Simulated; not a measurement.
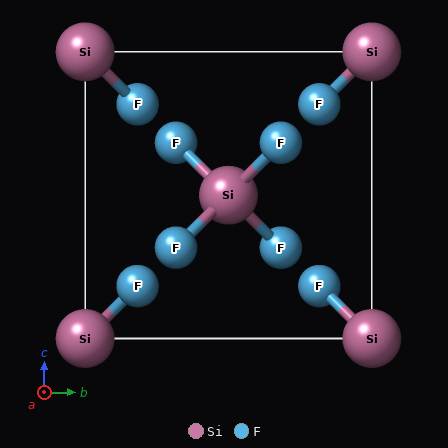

Ball-and-stick drawing of the structure, looking along the a axis. The wireframe shows the conventional unit cell.

The box has a = 4.950 Å, b = 4.950 Å, c = 4.950 Å, α = 90.00°, β = 90.00°, γ = 90.00°.

The composition is SiF4.

**To which lattice type does it belong?**

Body-centred cubic.

**What are the neighbours of Si?**

Each Si has four F in a tetrahedral arrangement at about 1.6 Å.

**What lies around F?**

Each F has one Si at about 1.6 Å.

**How far does the bonding extend?**

The bonds build separate SiF4 groups.

Its origin is a structure listed in the Materials Project. It was relaxed with the program, DFT PBE, scalar-relativistic, plane waves, PAW under a constraint or pressure on the cell, so some stress remains.

At this level of theory the cell isn't at rest (compressed, at 8 GPa), so its distances can differ from those at equilibrium, the more so the softer the solid.

Cost: the run behind this (5 atoms in its input) took 18 s of wall time on one thread of Arm Neoverse V1, with a peak memory of 0.31 GiB. The host was shared, and the program was a development build.
